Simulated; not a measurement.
# Run report: PdSi₃₁ (charge +2), geometry relaxation (part 2 of 2)

The same run, continued: PdSi₃₁ (defect cell, 32 atoms in the cell, total charge +2); DFT, PBE, plane waves, PAW, no spin polarisation; cutoff 420 eV, 1×1×1 k-mesh, Gaussian smearing of 0.01 eV. The structure derives from a Materials Project entry. It belongs to a series of runs on one base structure; here: Pd on a Si site (a), charge +2, atoms relaxed at the host's cell. The settings are looser than a standard set-up, so the numbers are not reference values.

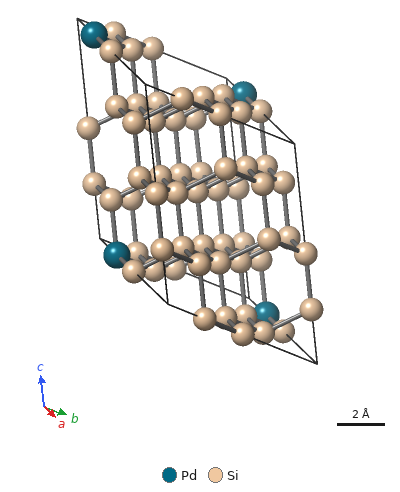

Fig. 1: The geometry at step 3 of the log (ball-and-stick view of the cell of the calculation, seen slightly off an axis).

Output, continued
```
  k-point 0: bands = ["-79.0732", "-44.7989", "-44.7972", "-44.7970", "-5.4728", "-3.5672", "-3.5669", "-3.5665", "-3.5318", "-3.5310", "-3.5306", "-3.5301", "-3.5291", "-3.5235", "-3.5225", "-3.5224", "-2.6556", "-1.4966", "-1.4963", "-1.4691", "-1.4689", "-1.4679", "-0.7706", "0.6438", "0.6439", "0.6463", "0.8058", "0.8061", "0.8064", "0.8169", "0.8171", "0.8771", "0.8772", "0.8783", "2.1476", "2.1487", "2.1501", "2.1898", "2.1923", "2.2974", "2.6092", "2.6095", "2.6096", "2.9201", "2.9202", "2.9216", "3.0631", "3.0641", "3.0672", "3.1006", "3.1009", "3.4329", "3.4741", "3.4743", "3.4744", "3.8222", "3.8224", "3.8229", "4.9061", "4.9182", "4.9186", "4.9191", "5.0036", "5.0046", "5.0052", "5.1538", "5.1572", "5.7265", "5.7269", "5.7298", "7.1132", "7.1212", "7.1222", "7.2349", "7.2919", "7.2937", "7.2942", "7.2950", "7.2953", "8.6699", "8.6701", "8.6711", "8.7774", "8.7779", "8.7782", "8.7833", "8.7837", "8.7841", "9.0602", "9.0614", "9.1090", "9.3006", "9.3060", "9.3064", "10.0206", "10.9832", "10.9836", "10.9837", "11.0519", "11.0520", "11.0522", "11.0835"]
--- Relaxed structure (4 steps of the walk, 4 accepted, 0 SCFs on fresh bases) ---
  F+E_penalty+E_count = -26693.05229294 eV   max|allowed force component| = 1.325e-2 eV/Å
  atoms:
    - { symbol: Pd, position: [0.2506215515013066, -0.0008029700054698885, -0.00029196021798694183] }
    - { symbol: Si, position: [0.4981479188864335, -0.0010087261754677945, 0.7480177863848946] }
    - { symbol: Si, position: [0.750292815372717, -0.0008363324833164515, 0.4997499853157103] }
    - { symbol: Si, position: [-0.001030325330158649, 0.24709207583653928, -2.3369219877417136e-5] }
    - { symbol: Si, position: [0.25043689354900245, 0.24660588462233388, 0.7485261308181748] }
    - { symbol: Si, position: [-0.0009870518708529064, -0.0006148732473990753, 0.24765862159026197] }
    - { symbol: Si, position: [0.7502611306109034, 0.49916697508251495, -0.0002405995556341578] }
    - { symbol: Si, position: [0.5019338350200098, 0.2508597805498138, 0.4990655145688213] }
    - { symbol: Si, position: [0.7492020194513922, 0.25035244913770055, 0.25098409792218285] }
    - { symbol: Si, position: [0.002780745409745336, 0.4998497272806901, 0.7519665857041521] }
    - { symbol: Si, position: [0.4980968413771476, 0.7473752866888842, -0.0004050033196254105] }
    - { symbol: Si, position: [0.25036101729750804, 0.49926241591913856, 0.499816061293177] }
    - { symbol: Si, position: [0.7518407479601954, 0.75167685411391, 0.7522841376059435] }
    - { symbol: Si, position: [0.5019328542550716, 0.4984785834369349, 0.2514800448858788] }
    - { symbol: Si, position: [0.00273098749180381, 0.7513101907521702, 0.5004177275436044] }
    - { symbol: Si, position: [0.250416037823049, 0.7479652276182357, 0.2471852082543673] }
    - { symbol: Si, position: [0.2505016304565922, -0.0004372882614733196, 0.25029102864662445] }
    - { symbol: Si, position: [0.5008322522280966, -0.001230388612991573, -0.0006319365317938863] }
    - { symbol: Si, position: [0.7523949358400303, -0.0007598571685185127, 0.750652511190663] }
    - { symbol: Si, position: [0.0012696120115441984, 0.2485318344332653, 0.2491163755279416] }
    - { symbol: Si, position: [0.25049470487636083, 0.2498175799933297, 0.0001252356961401307] }
    - { symbol: Si, position: [0.0010407527708141129, -0.000953271395427141, 0.5015792156222006] }
    - { symbol: Si, position: [0.7484897368359231, 0.49728641257187084, 0.24870560772465355] }
    - { symbol: Si, position: [0.49961265395145027, 0.2482926402503734, 0.7507404612012303] }
    - { symbol: Si, position: [0.7485454297618132, 0.2481385731162146, 0.4979543303082043] }
    - { symbol: Si, position: [0.0010206060857697041, 0.5010344694276057, -0.0003242338804139988] }
    - { symbol: Si, position: [0.49958971359756077, 0.7501317296309324, 0.24890319160524965] }
    - { symbol: Si, position: [0.2503852648118301, 0.5005304334333929, 0.7504429871750162] }
    - { symbol: Si, position: [0.7524009345517836, 0.750087386462105, -0.00015200142924212331] }
    - { symbol: Si, position: [0.4995831303755396, 0.49776475624827615, 0.4983838604932557] }
    - { symbol: Si, position: [0.0002576328777860791, 0.748546694681545, 0.7491338699561774] }
    - { symbol: Si, position: [0.25038160106183227, 0.7499010185622871, 0.5011345067200487] }
```

Trajectory as extended XYZ (Å, eV, eV/Å), 4 frames, from step=1 to step=4
```
32
Lattice="5.4701 -5.4701 5.4701 -5.4701 5.4701 5.4701 -5.4701 -5.4701 -5.4701" Properties=species:S:1:pos:R:3:forces:R:3 step=1 energy=-26692.86671
Pd    1.3925   -1.3942    1.3908   -0.2820   0.4367  -0.5414
Si   -1.3100   -6.8332   -1.3667   -0.0870   0.1202  -0.0827
Si    1.3743   -6.8429    1.3660   -0.0029   0.0023  -0.0019
Si   -1.4122    1.3672    1.3597   -0.0283   0.0243  -0.2517
Si   -4.0892   -4.1808   -1.4428   -0.0596  -0.0083   0.0183
Si   -1.4118   -1.3628   -1.3698    0.0645   0.1397   0.0502
Si    1.3744   -1.3717    6.8371   -0.0035   0.0051  -0.0162
Si   -1.4112   -4.1110    1.3747   -0.0064  -0.0313   0.2128
Si    1.3677   -4.0334    4.0270    0.0135  -0.0544   0.0424
Si   -6.7801   -1.3801   -1.3700    0.1636  -0.3301  -0.1118
Si   -1.3097    1.3591    6.8299   -0.0271   0.0113  -0.2040
Si   -4.0967   -1.3719    1.3663   -0.0023   0.0049  -0.0048
Si   -4.1010   -4.1804    4.1768    0.1860  -0.0955   0.0764
Si   -1.4113   -1.3814    4.1034    0.0345  -0.1653  -0.0344
Si   -6.7800    1.3671    1.3738    0.1525   0.0833   0.3141
Si   -4.0888    1.4363    4.1773    0.0092  -0.0965  -0.0579
Si   -0.0798   -2.7036    0.0527    0.3391  -0.0195  -0.1721
Si    2.8050   -2.6767    2.6566    0.1040  -0.4136   0.6051
Si    0.0087   -8.2509    0.0314    0.1370  -0.0790  -0.0192
Si   -2.7593    0.0219   -0.0246   -0.0804  -0.0145  -0.0036
Si   -0.0883   -0.0554    2.6707    0.4323   0.1166   0.3432
Si   -2.7306   -2.7802   -2.7683   -0.1495  -0.0563   0.0037
Si    0.0109   -2.7065    5.4279    0.1382   0.0175  -0.0887
Si   -2.7317   -5.5074   -0.0420   -0.1352  -0.0031  -0.0940
Si    0.0098   -5.4348    2.7013    0.1392   0.0769   0.0031
Si   -2.7323    2.7637    2.7765   -0.1427   0.0093   0.0791
Si   -2.7299    0.0352    5.5023   -0.1312   0.0779  -0.0138
Si   -5.4334   -2.7657   -0.0252    0.0835   0.0062   0.0076
Si    0.0110   -0.0371    8.2468    0.1253   0.0091   0.1138
Si   -2.7590   -2.7649    2.7574   -0.0903   0.0140   0.0054
Si   -8.0525   -0.0655    0.0586   -0.9732   0.2325  -0.1872
Si   -5.4329    0.0220    2.7583    0.0794  -0.0204   0.0100
32
Lattice="5.4701 -5.4701 5.4701 -5.4701 5.4701 5.4701 -5.4701 -5.4701 -5.4701" Properties=species:S:1:pos:R:3:forces:R:3 step=2 energy=-26693.01696
Pd    1.3804   -1.3761    1.3705   -0.1281   0.1630  -0.1914
Si   -1.3341   -6.8244   -1.3699   -0.0469   0.0385  -0.0409
Si    1.3744   -6.8441    1.3647    0.0005  -0.0029   0.0068
Si   -1.3852    1.3606    1.3484   -0.0047   0.0076  -0.0835
Si   -4.0792   -4.1506   -1.4081   -0.0254   0.0206   0.0038
Si   -1.3855   -1.3543   -1.3659    0.0206   0.0524   0.0199
Si    1.3741   -1.3704    6.8374    0.0011  -0.0068   0.0095
Si   -1.3840   -4.1079    1.3861   -0.0036  -0.0073   0.0877
Si    1.3616   -4.0669    4.0599    0.0168  -0.0036   0.0055
Si   -6.8045   -1.3909   -1.3639    0.0442  -0.1275  -0.0439
Si   -1.3352    1.3633    6.8187   -0.0259   0.0222  -0.0578
Si   -4.0953   -1.3726    1.3662    0.0000  -0.0036   0.0046
Si   -4.1067   -4.1503    4.1438    0.0456  -0.0071   0.0127
Si   -1.3842   -1.3939    4.1001    0.0148  -0.0656  -0.0135
Si   -6.8029    1.3599    1.3856    0.0377   0.0398   0.1219
Si   -4.0782    1.4013    4.1452   -0.0090  -0.0216  -0.0359
Si   -0.0372   -2.7248    0.0227    0.1243  -0.0204  -0.0696
Si    2.7703   -2.7033    2.6945    0.0773  -0.2148   0.2504
Si    0.0157   -8.2408    0.0148   -0.0112  -0.0117   0.0179
Si   -2.7460    0.0075   -0.0135    0.0612  -0.0209   0.0254
Si   -0.0389   -0.0276    2.7109    0.1412   0.0541   0.1031
Si   -2.7363   -2.7682   -2.7541    0.0127  -0.0241  -0.0166
Si    0.0180   -2.7217    5.4412   -0.0090   0.0049  -0.0183
Si   -2.7347   -5.4943   -0.0289    0.0090  -0.0107  -0.0144
Si    0.0169   -5.4490    2.7169   -0.0067   0.0224  -0.0156
Si   -2.7367    2.7492    2.7634    0.0109   0.0111   0.0169
Si   -2.7332    0.0203    5.4870    0.0041   0.0218   0.0185
Si   -5.4437   -2.7546   -0.0126   -0.0594   0.0272   0.0247
Si    0.0152   -0.0218    8.2363   -0.0093  -0.0131  -0.0008
Si   -2.7463   -2.7533    2.7460    0.0654   0.0253  -0.0314
Si   -8.1332   -0.0269    0.0222   -0.2900   0.0723  -0.0640
Si   -5.4428    0.0067    2.7485   -0.0584  -0.0211  -0.0315
32
Lattice="5.4701 -5.4701 5.4701 -5.4701 5.4701 5.4701 -5.4701 -5.4701 -5.4701" Properties=species:S:1:pos:R:3:forces:R:3 step=3 energy=-26693.05229
Pd    1.3769   -1.3737    1.3681   -0.0029   0.0033  -0.0037
Si   -1.3613   -6.8222   -1.3723   -0.0035  -0.0027  -0.0026
Si    1.3751   -6.8424    1.3659    0.0025  -0.0031   0.0001
Si   -1.3571    1.3574    1.3461    0.0037   0.0009   0.0055
Si   -4.0736   -4.1155   -1.3756    0.0004   0.0098  -0.0017
Si   -1.3568   -1.3527   -1.3635    0.0010  -0.0038  -0.0011
Si    1.3748   -1.3722    6.8358    0.0019  -0.0011   0.0029
Si   -1.3565   -4.1033    1.3879   -0.0018   0.0008  -0.0016
Si    1.3558   -4.1017    4.0948   -0.0002  -0.0018   0.0030
Si   -6.8323   -1.3943   -1.3639   -0.0010   0.0031  -0.0041
Si   -1.3614    1.3658    6.8151   -0.0032   0.0031   0.0079
Si   -4.0956   -1.3725    1.3665    0.0020  -0.0021   0.0008
Si   -4.1142   -4.1160    4.1093    0.0003   0.0073  -0.0058
Si   -1.3567   -1.3945    4.0967   -0.0019   0.0012  -0.0019
Si   -6.8321    1.3575    1.3873   -0.0010   0.0056  -0.0003
Si   -4.0738    1.3695    4.1091   -0.0020   0.0000  -0.0090
Si    0.0035   -2.7418   -0.0012    0.0100   0.0062   0.0033
Si    2.7498   -2.7429    2.7363   -0.0089   0.0042  -0.0074
Si    0.0137   -8.2260    0.0054   -0.0023   0.0051  -0.0029
Si   -2.7152   -0.0101    0.0037   -0.0019   0.0012  -0.0022
Si    0.0030   -0.0044    2.7361    0.0096  -0.0043  -0.0100
Si   -2.7328   -2.7546   -2.7432    0.0042   0.0026   0.0101
Si    0.0137   -2.7345    5.4541   -0.0035  -0.0074   0.0053
Si   -2.7319   -5.4814   -0.0155    0.0046   0.0027   0.0061
Si    0.0134   -5.4611    2.7281   -0.0033  -0.0034   0.0069
Si   -2.7333    2.7369    2.7481    0.0058  -0.0103  -0.0030
Si   -2.7320    0.0090    5.4746    0.0035  -0.0060  -0.0015
Si   -5.4733   -2.7367    0.0026    0.0016  -0.0033   0.0003
Si    0.0135   -0.0118    8.2196   -0.0033   0.0035  -0.0079
Si   -2.7163   -2.7362    2.7294   -0.0002  -0.0032   0.0050
Si   -8.1910   -0.0046   -0.0018   -0.0132  -0.0074   0.0054
Si   -5.4737   -0.0088    2.7304    0.0032  -0.0007   0.0039
32
Lattice="5.4701 -5.4701 5.4701 -5.4701 5.4701 5.4701 -5.4701 -5.4701 -5.4701" Properties=species:S:1:pos:R:3:forces:R:3 step=4 energy=-26693.05229
Pd    1.3769   -1.3737    1.3681   -0.0030   0.0033  -0.0037
Si   -1.3613   -6.8222   -1.3723   -0.0035  -0.0027  -0.0026
Si    1.3751   -6.8424    1.3659    0.0025  -0.0031   0.0001
Si   -1.3571    1.3574    1.3461    0.0037   0.0009   0.0055
Si   -4.0736   -4.1155   -1.3756    0.0004   0.0098  -0.0017
Si   -1.3568   -1.3527   -1.3635    0.0010  -0.0038  -0.0011
Si    1.3748   -1.3722    6.8358    0.0020  -0.0011   0.0029
Si   -1.3565   -4.1033    1.3879   -0.0018   0.0008  -0.0016
Si    1.3558   -4.1017    4.0948   -0.0002  -0.0018   0.0030
Si   -6.8323   -1.3943   -1.3639   -0.0010   0.0031  -0.0041
Si   -1.3614    1.3658    6.8151   -0.0032   0.0032   0.0079
Si   -4.0956   -1.3725    1.3665    0.0020  -0.0021   0.0008
Si   -4.1142   -4.1160    4.1093    0.0003   0.0073  -0.0058
Si   -1.3567   -1.3945    4.0967   -0.0019   0.0012  -0.0019
Si   -6.8321    1.3575    1.3873   -0.0010   0.0056  -0.0003
Si   -4.0738    1.3695    4.1091   -0.0020   0.0000  -0.0090
Si    0.0035   -2.7418   -0.0012    0.0100   0.0062   0.0033
Si    2.7498   -2.7429    2.7363   -0.0089   0.0042  -0.0074
Si    0.0137   -8.2260    0.0054   -0.0023   0.0051  -0.0029
Si   -2.7152   -0.0101    0.0037   -0.0019   0.0012  -0.0022
Si    0.0030   -0.0044    2.7361    0.0097  -0.0043  -0.0100
Si   -2.7328   -2.7546   -2.7432    0.0042   0.0026   0.0101
Si    0.0137   -2.7345    5.4541   -0.0035  -0.0074   0.0053
Si   -2.7319   -5.4814   -0.0155    0.0046   0.0027   0.0061
Si    0.0134   -5.4611    2.7281   -0.0033  -0.0034   0.0069
Si   -2.7333    2.7369    2.7481    0.0058  -0.0104  -0.0030
Si   -2.7320    0.0090    5.4746    0.0035  -0.0060  -0.0015
Si   -5.4733   -2.7367    0.0026    0.0016  -0.0033   0.0003
Si    0.0135   -0.0118    8.2196   -0.0033   0.0035  -0.0079
Si   -2.7163   -2.7362    2.7294   -0.0002  -0.0032   0.0050
Si   -8.1910   -0.0046   -0.0018   -0.0133  -0.0074   0.0054
Si   -5.4737   -0.0088    2.7304    0.0032  -0.0007   0.0039
```

This output came from the following input.

The input
```yaml
crystal:
  lattice:
    - [5.4700937624, -5.4700937624, 5.4700937624]
    - [-5.4700937624, 5.4700937624, 5.4700937624]
    - [-5.4700937624, -5.4700937624, -5.4700937624]
  atoms:
    - { symbol: Pd, position: [0.2545677621, -0.0001495875, 0.0001548948] }
    - { symbol: Si, position: [0.4996749072, -0.0051769974, 0.7443432032] }
    - { symbol: Si, position: [0.7503483522, -0.0007597983, 0.4998607899] }
    - { symbol: Si, position: [-0.0006915634, 0.253363835, 0.0041073706] }
    - { symbol: Si, position: [0.2502697438, 0.2418985634, 0.7559319406] }
    - { symbol: Si, position: [-0.000639784, 0.003846264, 0.2536135167] }
    - { symbol: Si, position: [0.750337393, 0.4993256711, -0.0002406378] }
    - { symbol: Si, position: [0.5014332856, 0.2546555084, 0.5047709973] }
    - { symbol: Si, position: [0.7367708006, 0.2430720433, 0.2436637672] }
    - { symbol: Si, position: [0.000923264, 0.4945190905, 0.7458968466] }
    - { symbol: Si, position: [0.5000615805, 0.7440102774, -0.0045161964] }
    - { symbol: Si, position: [0.250287067, 0.4993496057, 0.4998576764] }
    - { symbol: Si, position: [0.7639023617, 0.7566458181, 0.7569747971] }
    - { symbol: Si, position: [0.501344544, 0.5040782843, 0.2552621059] }
    - { symbol: Si, position: [0.000610376, 0.7453068685, 0.4947757281] }
    - { symbol: Si, position: [0.2505423471, 0.7555639596, 0.2424530072] }
    - { symbol: Si, position: [0.2519429419, 0.0121110585, 0.2544251546] }
    - { symbol: Si, position: [0.4874944064, -0.0135613094, -0.0117269345] }
    - { symbol: Si, position: [0.7570494115, 0.0020755864, 0.7533863397] }
    - { symbol: Si, position: [-0.0042518662, 0.2499757227, 0.2502152029] }
    - { symbol: Si, position: [0.249181531, 0.2521834833, 0.0131321897] }
    - { symbol: Si, position: [0.0010870049, -0.0034486608, 0.5037185988] }
    - { symbol: Si, position: [0.7435308127, 0.4951462572, 0.2463963115] }
    - { symbol: Si, position: [0.4995653719, 0.2458531121, 0.753100898] }
    - { symbol: Si, position: [0.7436853491, 0.2460184084, 0.4958808126] }
    - { symbol: Si, position: [0.0011704142, 0.5035372653, -0.002876179] }
    - { symbol: Si, position: [0.4997219436, 0.7524663213, 0.2463075211] }
    - { symbol: Si, position: [0.2504945201, 0.4943360299, 0.7494455761] }
    - { symbol: Si, position: [0.7572005547, 0.7528040734, 0.0023871479] }
    - { symbol: Si, position: [0.5047729424, 0.5042381279, 0.5049217252] }
    - { symbol: Si, position: [0.0113398707, 0.741404932, 0.7420362923] }
    - { symbol: Si, position: [0.2501109646, 0.7487254582, 0.4945855153] }
  host:
    lattice:
      - [0.0, 2.7350468812, 2.7350468812]
      - [2.7350468812, 0.0, 2.7350468812]
      - [2.7350468812, 2.7350468812, 0.0]
    atoms:
      - { symbol: Si, position: [0.75, 0.75, 0.75] }
      - { symbol: Si, position: [0.5, 0.5, 0.5] }
total_charge: 2
basis:
  ecutwfc: 420
  xc_grid: 2
kpoints:
  mp_grid: { grid: [1, 1, 1], shift: [0.0, 0.0, 0.0] }
hamiltonian:
  xc: pbe
scf:
  occupations: { method: gaussian, width: 0.01 }
output:
  forces: true
  stress: false
  eigenvalues: true
  charged_corrections:
    defect_position: [0.25, 0.0, 0.0]
    epsilon: [[12.9823, 0.0, 0.0], [0.0, 12.9823, 0.0], [0.0, 0.0, 12.9823]]
relax:
  adjacent_minimum: "off"
  f_tol: 0.025
  max_steps: 45
```

Command:
```bash
dft run input.yaml --threads 4 --pin off --max-ram 8192MiB --backend cpu --events-out ev --progress --plain --runs-dir out
```

Key numbers

| quantity | value |
| --- | --- |
| outcome | converged |
| electrons treated | 140 |
| free energy | −26693.0523 eV |
| Fermi energy | 6.422 eV |
| gap on the k-point mesh | 1.38 eV |
| final volume | 654.70 Å³ |
| largest force (length of the vector) at the end | 0.016 eV/Å |
| hardware | 4 threads of Intel Xeon @ 2.10GHz (Emerald Rapids), 189 GiB of memory available, shared host |
| wall time | 14 s (CPU time 39 s) |
| peak memory | 0.66 GiB |

Notes

Settings noted for this run: Pd on a Si site (a), charge +2, atoms relaxed at the host's cell. These settings are looser than, or depart from, a standard set-up, so the numbers are not reference values for this system. The k-point mesh is coarse (a preliminary or cheap run), so energies and forces are approximate.
